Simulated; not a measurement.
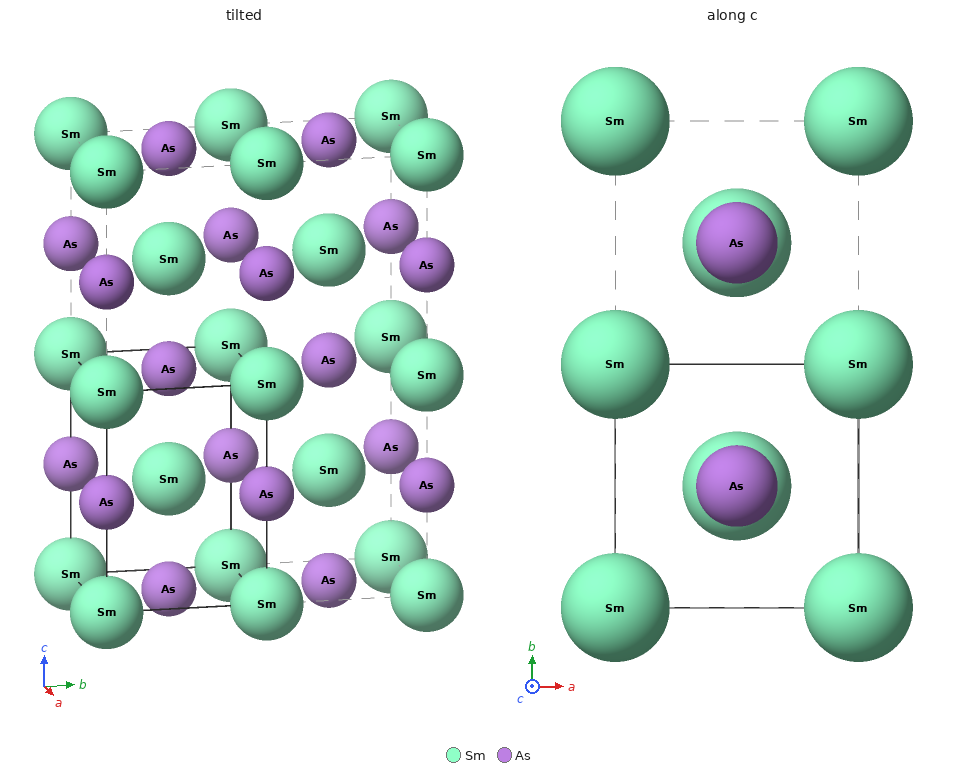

The figure gives a spheres-only picture of the atoms, viewed slightly off an axis and along the c axis. A block of 1×2×2 cells is shown, with one conventional unit cell in solid outline.

Notes on the structure:

- Its composition is SmAs.
- Space group: I4/mmm (No. 139). Lattice: body-centred tetragonal.
- Atoms per cell: 4 (2 Sm, 2 As).
- About every Sm there are six As in an octahedral arrangement. Each As atom has six Sm in an octahedral arrangement around it.

Origin of the cell: a structure as deposited in the Crystallography Open Database. The cell was then strained or its atoms displaced on purpose. A calculation with the program used it as input.

Timing: the run behind this (2 atoms in its input) took 6.2 min (wall time) on one thread (processor not recorded). The program was a development build.
